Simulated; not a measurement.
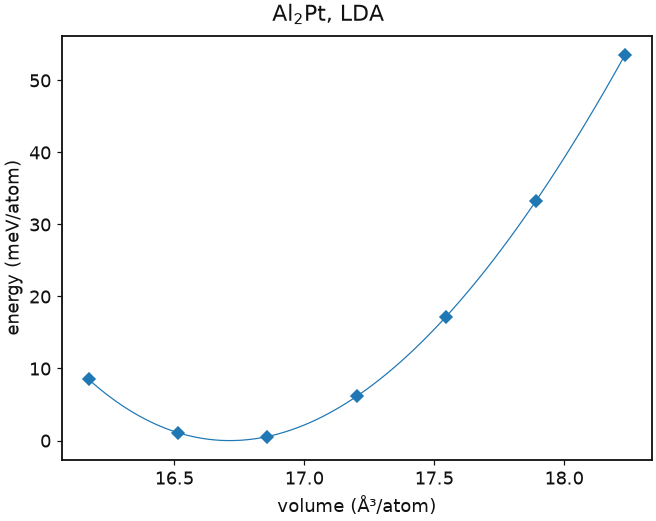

The figure shows the energy against volume for Al₂Pt, space group Fm-3m (No. 225).

Structure:
```cif
data_structure
_symmetry_space_group_name_H-M 'P 1'
_symmetry_Int_Tables_number 1
_cell_length_a 4.1790
_cell_length_b 4.1790
_cell_length_c 4.1790
_cell_angle_alpha 60.000
_cell_angle_beta 60.000
_cell_angle_gamma 60.000
_cell_volume 51.61
loop_
_atom_site_label
_atom_site_type_symbol
_atom_site_fract_x
_atom_site_fract_y
_atom_site_fract_z
_atom_site_occupancy
Pt1 Pt 0.00000 0.00000 0.00000 1
Al1 Al 0.75000 0.75000 0.75000 1
Al2 Al 0.25000 0.25000 0.25000 1
```

Computed with an electronic-structure code: plane-wave DFT, no spin polarisation; energies at scaled volumes of the given cell, shape and fractions fixed, counted from the fit's minimum, third-order Birch-Murnaghan fit. Level: LDA.

- k mesh: 8×8×8
- occupations: Fermi–Dirac
- smearing width: 0.05 eV
- potentials: built-in PAW
- wave cutoff: 420 eV
- density cutoff: 1680 eV

This calculation gives: equilibrium volume 16.71 Å³/atom and bulk modulus 145 GPa.

Now the level changes from LDA to PBEsol. What happens?

The equilibrium volume rises from 16.71 to 17.09 Å³/atom (+2.3 %) and the bulk modulus falls from 145 to 139 GPa (−4.1 %).

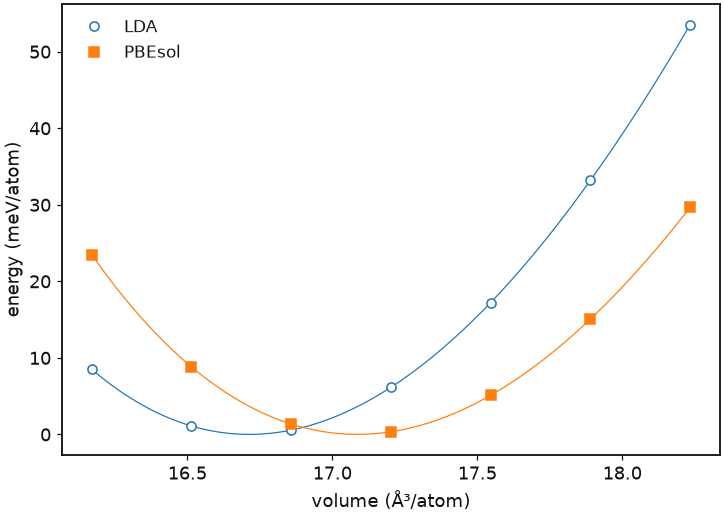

The two results together.

For both, limits of the calculation: spin-orbit coupling left out, heavy elements.

V0 and the bulk modulus come from third-order Birch–Murnaghan fits.

Wall-clock times with 3 atoms in the input: LDA single point (7 runs), 1.6 to 2.1 s each; PBEsol single point (7 runs), 1.7 to 2.6 s each; LDA equation of state, 13 s; PBEsol equation of state, 14 s. They ran on 2 threads of Arm Neoverse N1. This isn't a like-for-like benchmark. The hosts were shared, so the times are rough. The program was a development build.
